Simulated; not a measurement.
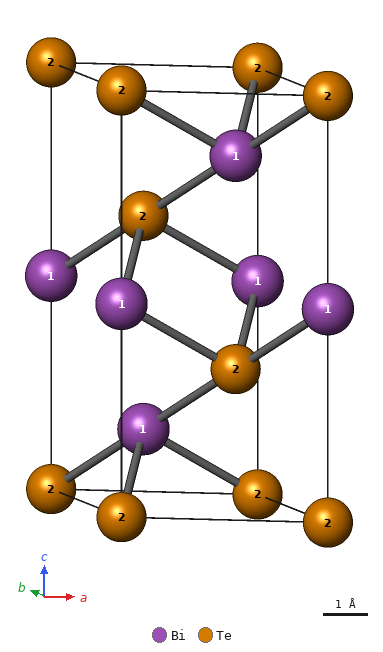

This is a symmetric starting cell of BiTe. The picture is a ball-and-stick view of the conventional cell (3 times the calculation's cell), seen slightly off an axis. Lengths and directions refer to the drawn axes.

Method: DFT PBEsol, scalar-relativistic, plane waves, PAW. (plane-wave cutoff 420 eV; k-point mesh 12 × 12 × 12; occupations gaussian; smearing width 0.1 eV; no spin polarisation)

The variant: The cell is strained by +1.4 % along c and +2.9 % across it (volume +7.2 %), the atoms keeping their fractional coordinates. No relaxation follows. The starting cell wasn't computed here and needn't be at equilibrium, so the pressure needn't be due to the change alone.

> Predict the response.

The pressure is −5.2 GPa (not all of it need come from the change, since the unchanged cell can be under pressure at this level too). The principal stresses (compression positive) are −4.2 GPa along c and −5.6 GPa across it. All forces vanish by symmetry. Some distances before and after: Bi–Te 3.252 → 3.332 Å. The space group stays R-3m (No. 166).

The changed structure in the same view:

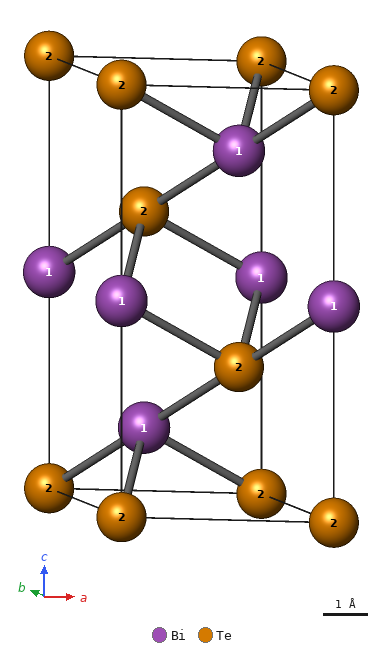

Time and hardware: the PBEsol single point behind this (2 atoms in its input) took 34 s of wall time on one thread (processor not recorded). Launch command: `dft run input.yaml --threads 1 --pin off --max-ram 1331MiB --backend cpu --events-out ev --progress --plain --runs-dir out`. The program was a development build.
